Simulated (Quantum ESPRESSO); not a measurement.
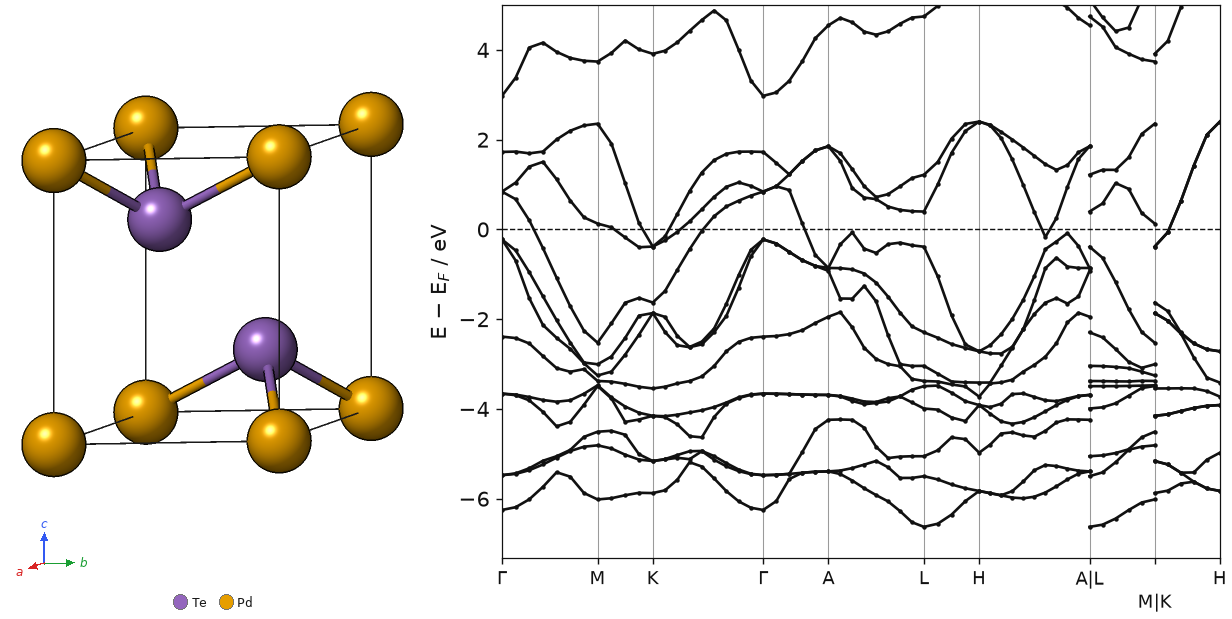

Band structure, beside the structure. Energies are counted from the Fermi level.

Calculation on CdI2-type PdTe2, space group P-3m1 (No. 164), 3 atoms in the cell.

Computed with Quantum ESPRESSO: LDA, PseudoDojo 0.4.1 SR LDA standard, no spin polarisation, no spin-orbit coupling, 8×8×5 k mesh, 1116 eV cutoff, Fermi-Dirac smearing of 0.05 eV.

**Is there a gap at the Fermi level?**

A metal: bands cross the Fermi level along this path.

**Which levels at L lie nearest to the Fermi level?**

At L the nearest levels lie 0.39 eV below and 0.40 eV above the Fermi level.

The cell's inner coordinates are idealised or old. Spin-orbit coupling is left out, which matters for Te. Bands are joined in order of energy, so crossings between the computed points show as narrow gaps.

Time and hardware: the LDA band structure behind this (3 atoms in its input) needed 2.2 min (wall time) on one thread of Intel Xeon 6975P-C (Granite Rapids). The host was shared, so the time is rough. The version of Quantum ESPRESSO was 7.5.
